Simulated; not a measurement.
System: Au (slab).

The calculation's input:

```
crystal:
  lattice:
    - [4.2144047902, 0.0, 0.0]
    - [0.0, 8.4288095804, 0.0]
    - [0.0, 0.0, 31.3236793731]
  atoms:
    - { symbol: Au, position: [0.4963041915, 0.7955214043, 0.5635293199] }
    - { symbol: Au, position: [0.4962934879, 0.4586569907, 0.5559339398] }
    - { symbol: Au, position: [0.4962768566, 0.1218542619, 0.5636005248] }
    - { symbol: Au, position: [0.9962916393, 0.9585383201, 0.6098971856] }
    - { symbol: Au, position: [0.9963052976, 0.6238305267, 0.6074978083] }
    - { symbol: Au, position: [0.9962831758, 0.2934512996, 0.6075052066] }
    - { symbol: Au, position: [0.4962500485, 0.125052345, 0.6571828829] }
    - { symbol: Au, position: [0.4962809199, 0.7907611225, 0.6571430746] }
    - { symbol: Au, position: [0.496274741, 0.4580073815, 0.6534179492] }
    - { symbol: Au, position: [0.9962014327, 0.2875596015, 0.7075117927] }
    - { symbol: Au, position: [0.996226959, 0.9544417603, 0.7087069347] }
    - { symbol: Au, position: [0.9962214305, 0.6212759191, 0.7074310015] }
    - { symbol: Au, position: [0.4961989288, 0.4538824725, 0.7479279928] }
    - { symbol: Au, position: [0.4962089573, 0.1211084116, 0.7500809973] }
    - { symbol: Au, position: [0.4962240555, 0.7865973548, 0.7499987692] }
basis:
  ecutwfc: 420
kpoints:
  mp_grid: { grid: [8, 4, 1] }
hamiltonian:
  xc: pbe
scf:
  occupations: { method: gaussian, width: 0.1 }
output:
  forces: true
  stress: true
  eigenvalues: true
  write_density: true
  write_potential: true
  elf: true
  volumetric_format: npy
efield:
  axis: 3
  dipole_correction: true
  ramp_width: 0.04
```

Launched as:

```sh
dft run input.yaml --threads 8 --pin off --max-ram 20480MiB --backend cpu --events-out ev --progress --plain --runs-dir out
```

Not relaxed (largest force component 0.7 eV/Å); computed without spin polarisation.

These are results of an electronic-structure code, DFT PBE, scalar-relativistic, plane waves, PAW, not measurements.

Predict the valence pseudo-density and electron localisation function between the atoms.

Answer. Au–Au (2.91 Å): ρ is about 0.26 e/Å³ halfway; the ELF is about 0.20 at the midpoint; no shared electron pair shows on this line.
Au–Au (2.93 Å): ρ at the midpoint is about 0.24 e/Å³; the ELF is about 0.20 at the midpoint: no shared electron pair shows on this line.

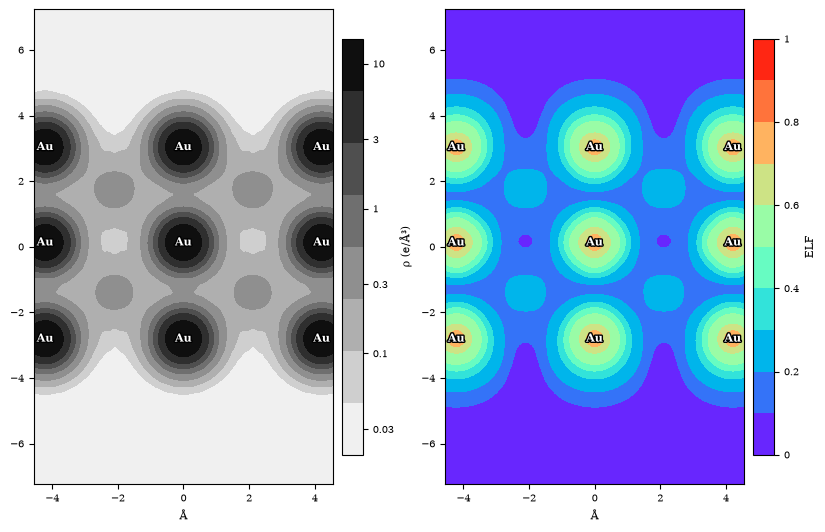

Computed valence pseudo-density and electron localisation function on the (010) plane of the calculation cell, a cut from vacuum to vacuum, in this order. 

The density is the valence pseudo-density of a PAW calculation; it isn't the true density close to the nuclei.

Time and hardware: a run of the PBE single point behind this (15 atoms in its input) took 45 s of wall time on 8 threads of Intel Xeon Platinum 8488C (Sapphire Rapids), with a peak memory of 7.1 GiB. The host was shared, and the program was a development build.
